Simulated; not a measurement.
TiAl$_{3}$: several calculations on one system

Part 1: Relaxation

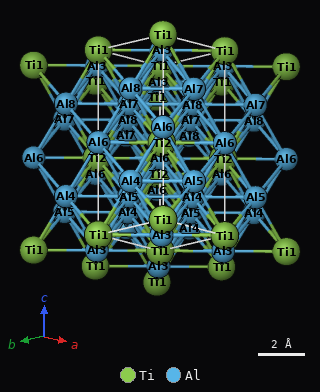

A crystal of TiAl3 (set up in I4/mmm), before the relaxation. Style: ball-and-stick. Shown: the cell of the calculation, repeated 2 × 2 × 1 with one cell outlined, from a free direction.

Case: biaxial strain in the a-b plane of +3.0 %; c and atoms relaxed.

Level of theory: DFT r2SCAN, scalar-relativistic, plane waves, PAW.

Input file:
```yaml
crystal:
  lattice:
    - [3.9387207318, 0.0, 0.0]
    - [0.0, 3.9387207318, 0.0]
    - [0.0, 0.0, 8.4096811346]
  atoms:
    - { symbol: Ti, position: [0.0, 0.0, 0.0] }
    - { symbol: Ti, position: [0.5, 0.5, 0.5] }
    - { symbol: Al, position: [0.5, 0.5, 0.0] }
    - { symbol: Al, position: [0.0, 0.5, 0.25] }
    - { symbol: Al, position: [0.5, 0.0, 0.25] }
    - { symbol: Al, position: [0.0, 0.0, 0.5] }
    - { symbol: Al, position: [0.5, 0.0, 0.75] }
    - { symbol: Al, position: [0.0, 0.5, 0.75] }
basis:
  ecutwfc: 500
kpoints:
  mp_grid: { grid: [10, 10, 4] }
hamiltonian:
  xc: r2scan
scf:
  occupations: { method: gaussian, width: 0.1 }
output:
  forces: true
  stress: true
  eigenvalues: true
relax:
  adjacent_minimum: "off"
  f_tol: 0.008
  max_steps: 40
  cell: { stress_tol: 0.015, fix: [a, b, gamma] }
```

Command:
```bash
dft run input.yaml --threads 1 --pin off --max-ram 2560MiB --backend cpu --events-out ev --progress --plain --runs-dir out
```

Question: Where does the relaxation end?

Answer: The atoms keep their places relative to the cell (all moves are under 0.005 Å). The drawn cell changes as follows: a = b unchanged at 3.939 Å, c 8.410 → 8.450 Å (+0.5 %); the volume changes by +0.5 %. Some distances before and after: Ti1–Al4 2.881 → 2.888 Å, Al3–Al4 2.881 → 2.888 Å. The space group stays I4/mmm (No. 139). Over 2 accepted moves (3 points after the start) the energy falls by 0.2 meV per atom. All forces vanish by symmetry, so only the cell relaxes. Pressure: −4.36 GPa at the start and −4.84 GPa at the end. The SCF was repeated once at an unchanged geometry on a basis and grid sized afresh for the cell, which shifted the energy by less than 0.05 meV per atom at most. The run took 100 s on 1 thread of Intel(R) Xeon(R) Platinum 8488C (Sapphire Rapids), with other jobs on the host, peak memory 0.79 GiB.

History of the run:

```json
{"step": "0", "E − E(0), meV/atom": "0.00", "pressure, GPa": "-4.36", "volume, Å³/atom": "16.308", "note": ""}
{"step": "1", "E − E(0), meV/atom": "-0.04", "pressure, GPa": "-5.23", "volume, Å³/atom": "16.451", "note": ""}
{"step": "2", "E − E(0), meV/atom": "-0.22", "pressure, GPa": "-4.84", "volume, Å³/atom": "16.386", "note": ""}
{"step": "3", "E − E(0), meV/atom": "-0.24", "pressure, GPa": "-4.84", "volume, Å³/atom": "16.386", "note": "same geometry, new basis"}
```

Part 2: Relaxation

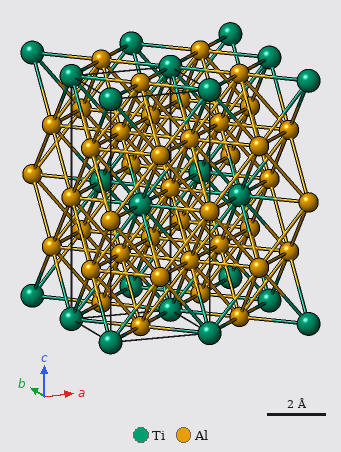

This is the input geometry for a relaxation of crystalline TiAl$_{3}$ (set up in I4/mmm). Style: ball-and-stick. Shown: the cell of the calculation, repeated 2 × 2 × 1 with one cell outlined, slightly off an axis.

Case: biaxial strain in the a-b plane of -3.0 %; c and atoms relaxed.

All numbers below come from DFT r2SCAN, scalar-relativistic, plane waves, PAW.

The input:
```yaml
crystal:
  lattice:
    - [3.7092806892, 0.0, 0.0]
    - [0.0, 3.7092806892, 0.0]
    - [0.0, 0.0, 8.7179790173]
  atoms:
    - { symbol: Ti, position: [0.0, 0.0, 0.0] }
    - { symbol: Ti, position: [0.5, 0.5, 0.5] }
    - { symbol: Al, position: [0.5, 0.5, 0.0] }
    - { symbol: Al, position: [0.0, 0.5, 0.25] }
    - { symbol: Al, position: [0.5, 0.0, 0.25] }
    - { symbol: Al, position: [0.0, 0.0, 0.5] }
    - { symbol: Al, position: [0.5, 0.0, 0.75] }
    - { symbol: Al, position: [0.0, 0.5, 0.75] }
basis:
  ecutwfc: 500
kpoints:
  mp_grid: { grid: [10, 10, 4] }
hamiltonian:
  xc: r2scan
scf:
  occupations: { method: gaussian, width: 0.1 }
output:
  forces: true
  stress: true
  eigenvalues: true
relax:
  adjacent_minimum: "off"
  f_tol: 0.008
  max_steps: 40
  cell: { stress_tol: 0.015, fix: [a, b, gamma] }
```

Run as
```bash
dft run input.yaml --threads 1 --pin off --max-ram 2560MiB --backend cpu --events-out ev --progress --plain --runs-dir out
```

> Predict the outcome.

No atom moves by more than 0.005 Å relative to the cell. Cell: a = b unchanged at 3.709 Å, c 8.718 → 8.661 Å (−0.7 %). Volume −0.7 %. Among the contacts that change: Ti1–Al4 2.862 → 2.851 Å, Al3–Al4 2.862 → 2.851 Å. The space group stays I4/mmm (No. 139). After 3 accepted moves (4 points after the start) the energy has fallen by 4.2 meV per cell of the calculation. All forces vanish by symmetry, so only the cell relaxes. The pressure goes from 5.76 to 6.58 GPa. At 1 point the geometry stayed and the basis and grid were re-selected for the new cell (energy shift of 0.1 meV per cell of the calculation at most each time).

Step by step:

```
step  E − E(0), meV/atom  pressure, GPa  volume, Å³/atom                      note
   0                0.00           5.76           14.994                          
   1               -0.19           7.28           14.816                          
   2               -0.54           6.56           14.897                          
   3               -0.54           6.58           14.896                          
   4               -0.53           6.58           14.896  same geometry, new basis
```

Part 3: A change

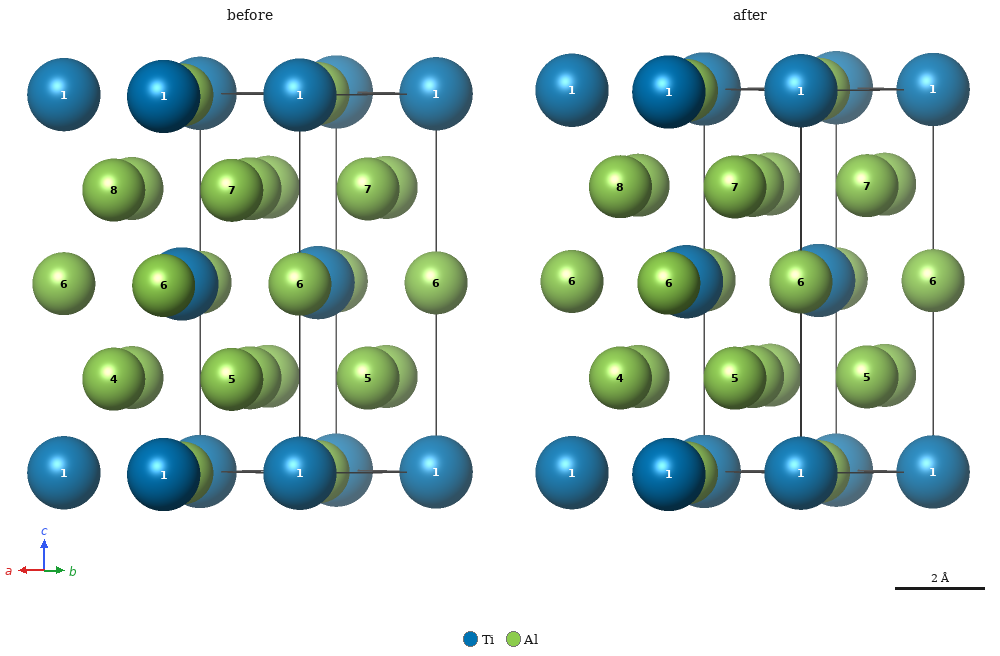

Left: crystalline TiAl3 (set up in I4/mmm). Right: the same structure after one change, at the same scale. Style: spheres-only. Shown: the cell of the calculation, repeated 2 × 1 × 1 with one cell outlined, from a free direction.

Theory: DFT r2SCAN, scalar-relativistic, plane waves, PAW. Set-up: plane-wave cutoff 500 eV; k-point mesh 10 × 10 × 4; occupations gaussian; smearing width 0.1 eV; no spin polarisation.

> What distinguishes the right structure from the left one?

Biaxial strain in the a–b plane, −3.0 %, is applied. The c axis and the atoms are relaxed.

> How do the computed properties respond?

Energy change: +26.9 meV per atom. Pressure: 0.0 GPa before, 6.6 GPa after. The principal stresses (compression positive) are 0.0 GPa along c and 9.9 GPa across it. The drawn cell changes as follows: a = b 3.824 → 3.709 Å (−3.0 %), c 8.564 → 8.661 Å (+1.1 %); the volume changes by −4.8 %. The atoms keep their places relative to the cell (all moves are under 0.005 Å). Near-neighbour distances before and after: Al–Al 2.704 → 2.623 Å, Al–Ti 2.704 → 2.623 Å, Al–Ti 2.870 → 2.851 Å, Al–Al 2.870 → 2.851 Å. The space group stays I4/mmm (No. 139).

Part 4: Series

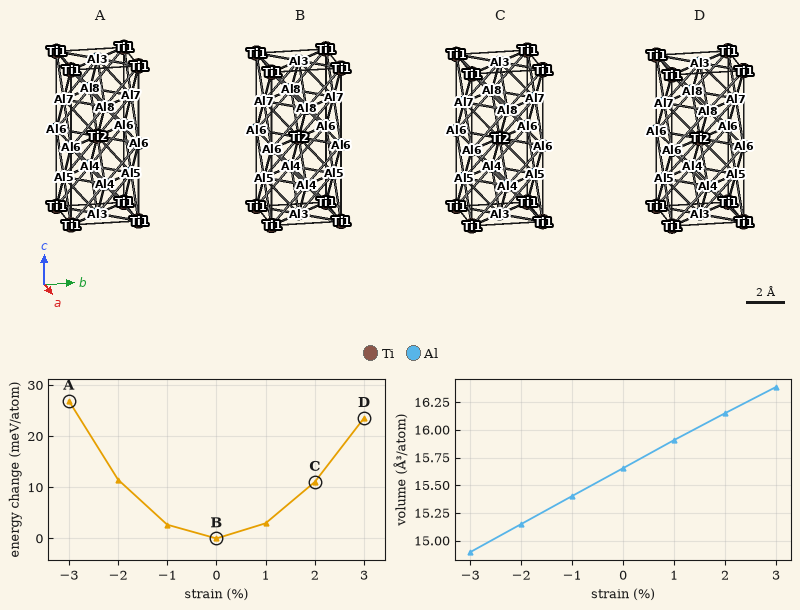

Members of a series of calculations on crystalline TiAl3 (set up in I4/mmm), marked on the first curve. The picture is a ball-and-stick view of the cell of the calculation, seen slightly off an axis.

Theory: DFT r2SCAN, scalar-relativistic, plane waves, PAW. Settings: plane-wave cutoff 500 eV; k-point mesh 10 × 10 × 4; occupations gaussian; smearing width 0.1 eV; no spin polarisation.

Question: Which kind of strain is it, and how does the structure respond?

Answer: Biaxial strain in the a–b plane, c and atoms relaxed. A (strain −3.0 %): energy change 26.9 meV/atom, volume 14.90 Å³ per atom. B (strain 0.0 %): energy change 0.0 meV/atom, volume 15.65 Å³ per atom. C (strain 2.0 %): energy change 11.1 meV/atom, volume 16.15 Å³ per atom. D (strain 3.0 %): energy change 23.5 meV/atom, volume 16.39 Å³ per atom. The rest compares A with D. The volume changes by +10.0 %, with a = b 3.709 → 3.939 Å (+6.2 %), c 8.661 → 8.450 Å (−2.4 %). Near-neighbour distances before and after: Al–Al 2.623 → 2.785 Å, Al–Ti 2.623 → 2.785 Å, Al–Ti 2.851 → 2.888 Å.
